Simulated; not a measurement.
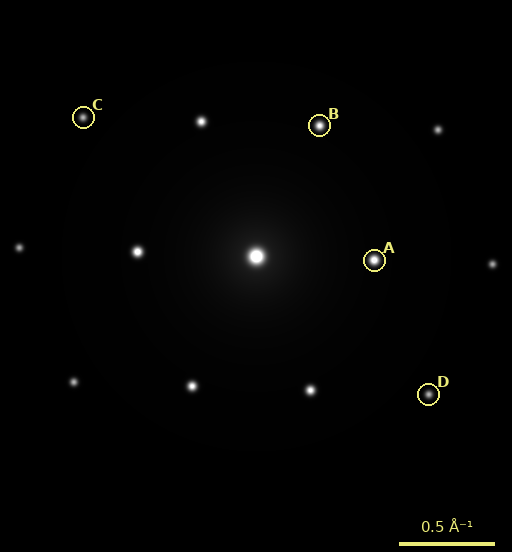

Computed electron diffraction pattern, 200 kV, single scattering only, B = 0.5 Å². The zone axis points towards the electron source and the pattern is seen from the source side.

Crystal: Mo, space group Im-3m (No. 229), a = 3.203 Å. Structure: the end point of a relaxation with DFT, BLYP, plane waves (420 eV) with PAW, scalar-relativistic.

```cif
data_structure
_symmetry_space_group_name_H-M 'Im-3m'
_symmetry_Int_Tables_number 229
_cell_length_a 3.2033
_cell_length_b 3.2033
_cell_length_c 3.2033
_cell_angle_alpha 90.000
_cell_angle_beta 90.000
_cell_angle_gamma 90.000
_cell_volume 32.87
loop_
_atom_site_label
_atom_site_type_symbol
_atom_site_symmetry_multiplicity
_atom_site_Wyckoff_symbol
_atom_site_fract_x
_atom_site_fract_y
_atom_site_fract_z
_atom_site_occupancy
Mo1 Mo 2 a 0.00000 0.00000 0.00000 1
```

Spot A is indexed 0 0 -2 and spot B -1 2 -1.

Index the other marked spots.

C = −2A + B = -1 2 3 (d = 0.856 Å). D = 2A − B = 1 -2 -3 (d = 0.856 Å).

Which zone axis is this?

The cross product of A and B is parallel to [210]; every spot obeys hu + kv + lw = 0.

What are the spacings of A and B and the angle between them?

d(A) = 1.602 Å, d(B) = 1.308 Å, and the angle is 65.9°.

Run time: a run of the BLYP relaxation behind this took 2.2 s of wall time on 4 threads (processor not recorded). The program was a development build.
